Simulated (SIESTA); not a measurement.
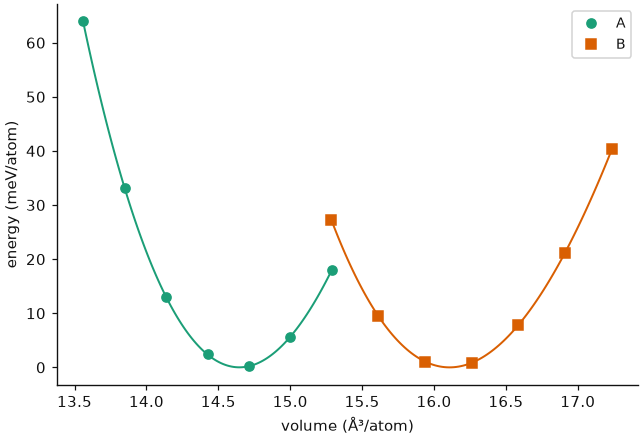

The figure compares two calculations of the energy against volume, each curve from its own zero. The first is for TiPt, space group Pm-3m (No. 221).

The cell holds 2 atoms.

Method: DFT in numerical atomic orbitals with pseudopotentials, no spin polarisation; energies at scaled volumes of the given cell, shape and fractions fixed, counted from the fit's minimum, third-order Birch-Murnaghan fit (SIESTA 5.4.2). Level: PBE.

| setting | value |
| --- | --- |
| k mesh | 8×8×8 |
| occupations | Fermi–Dirac |
| smearing width | 0.05 eV |
| potentials | PseudoDojo 0.4 standard, converted to PSML |
| program settings | basis DZP, mesh cutoff 800 Ry |

In the second, Pt is replaced by Ru on all its sites, which gives TiRu in the same structure. The second calculation uses k mesh 9×9×9.

Q: Which of A and B is the second calculation, and what did the change do?

A: A. The equilibrium volume falls from 16.11 to 14.65 Å³/atom (−9.1 %) and the bulk modulus rises from 187 to 221 GPa (+18 %).

For TiPt, limits of the calculation: mulliken charges of long orbitals; short basis over semicore shells; spin-orbit coupling left out, heavy elements.

For TiRu, limits of the calculation: mulliken charges of long orbitals.

V0 and the bulk modulus come from third-order Birch–Murnaghan fits.

Of two timed runs behind this (PBE equation of state; inputs of 2 atoms), the shorter took 11 min of wall time and the longer 14 min, on one thread of Arm Neoverse V1. The hosts were shared, so the times are rough.
